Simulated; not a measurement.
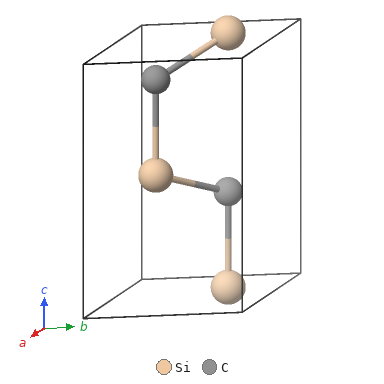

System: SiC, space group P6_3mc (No. 186). The picture shows the conventional cell.

Structure:
```
Si C
1.0
     3.09198    0.00000    0.00000
    -1.54599    2.67773    0.00000
     0.00000    0.00000    5.07428
Si C
2 2
Cartesian
  0.0000 1.7852 0.0232
  1.5460 0.8926 2.5604
  0.0000 1.7852 1.9304
  1.5460 0.8926 4.4675
```

How it was computed, with an electronic-structure code: optical phonons of an insulator on the approach to the zone centre along x, y and z with the field of polar modes, imaginary frequencies are negative; plane waves with PAW datasets. Level: PBE, no spin polarisation.

```tsv
setting	value
wave cutoff	420 eV
k mesh	12×12×6
occupations	fixed
pressure	0 GPa
```

Predict the polar optical modes, transverse and longitudinal, for each direction of approach to the zone centre.

Along x the polar lines lie at 749.5, 778.2, 943.2 cm⁻¹; along y the polar lines lie at 749.5, 778.2, 943.2 cm⁻¹; along z the polar lines lie at 778.2, 934.4 cm⁻¹ (lines above 2 % of the strongest).

```
at  frequency (cm⁻¹)  degeneracy  dipole strength ((D/Å)²/amu)
 x             256.7           2                             0
 x             584.5           1                             0
 x             742.6           2                             0
 x             749.5           1                          44.9
 x             778.2           1                          38.9
 x             814.8           1                             0
 x             943.2           1                          38.9
 y             256.7           2                             0
 y             584.5           1                             0
 y             742.6           2                             0
 y             749.5           1                          44.9
 y             778.2           1                          38.9
 y             814.8           1                             0
 y             943.2           1                          38.9
 z             256.7           2                             0
 z             584.5           1                             0
 z             742.6           2                             0
 z             778.2           2                          77.9
 z             814.8           1                             0
 z             934.4           1                          44.9
```

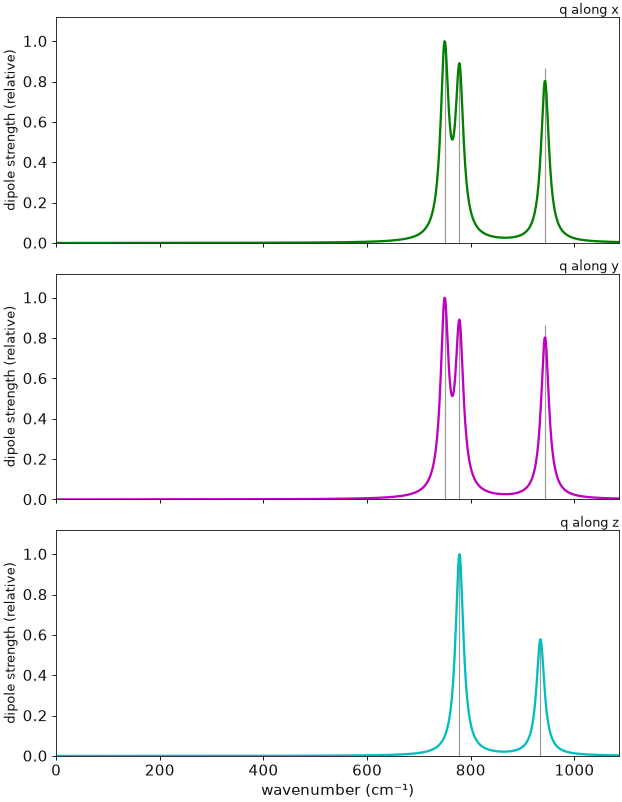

Lines are broadened by Lorentzians of 19 cm⁻¹ full width; each panel is scaled to its strongest line.

The PBE phonon run behind this took 10 min of wall time on one thread of Intel Xeon Platinum 8259CL (Skylake/Cascade Lake), with a peak memory of 1.7 GiB. Command: `dft run input.yaml --threads 1 --pin off --max-ram 3072MiB --backend cpu --events-out ev --progress --plain --runs-dir out`. The host was shared with other jobs. The program was a development build.
